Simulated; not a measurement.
The cell of TaF3 in space group Pm-3m. Origin of the cell: the geometry relaxed with the program, DFT PBEsol, scalar-relativistic, plane waves, PAW.

Space group Pm-3m (No. 221). a = 4.076 Å, b = 4.076 Å, c = 4.076 Å, α = 90.00°, β = 90.00°, γ = 90.00°
| atom | site | symmetry | x | y | z |
| --- | --- | --- | --- | --- | --- |
| Ta | 1a | m-3m | 0.0000 | 0.0000 | 0.0000 |
| F | 3d | 4/mm.m | 0.5000 | 0.0000 | 0.0000 |

At each point the valence sum V of a K+ ion is computed from the anions within 5 Å (s = exp((R0 − d)/b), R0 fitted to published crystal structures with b = 0.37 Å; R0: K+–F 1.971 Å). Points too close to the other cations are excluded (2.8 Å from Ta). K+ is a guest here, not part of the formula. This is an empirical screen for pathways, not an energy calculation.

Along which directions could K+ move by this screen?

Answer. No path opens below 0.7 v.u. These are grid estimates, good to about 0.1 v.u.

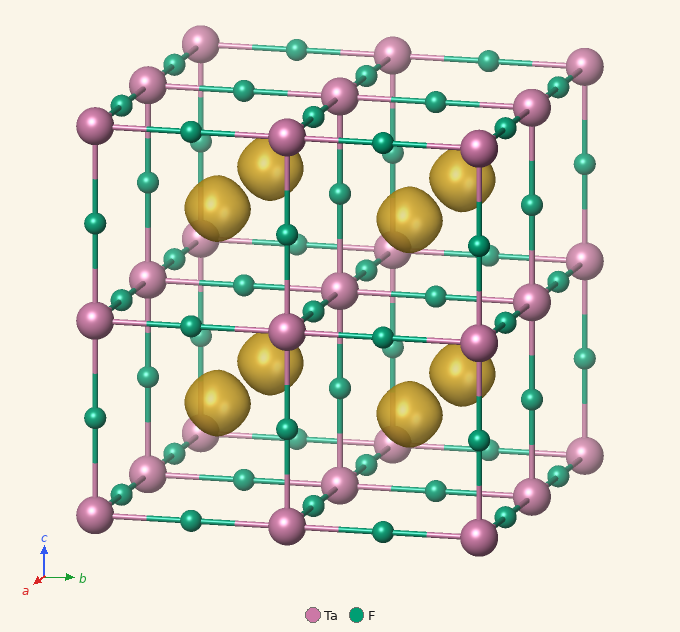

Bond-valence mismatch map for K+ in TaF3 (Pm-3m): the yellow surface encloses the points where |V − 1| < 0.5 v.u. (2×2×2 cells, view slightly off an axis). Pale faces close the region where the drawn box cuts it.

Time and hardware: a run of the PBEsol cell relaxation behind this (4 atoms in its input) took 18 s on one thread of Arm Neoverse V1, with a peak memory of 0.34 GiB. The command was `dft run input.yaml --threads 1 --pin off --max-ram 3072MiB --backend cpu --events-out ev --progress --plain --runs-dir out`. The host was shared with other jobs. The program was a development build.
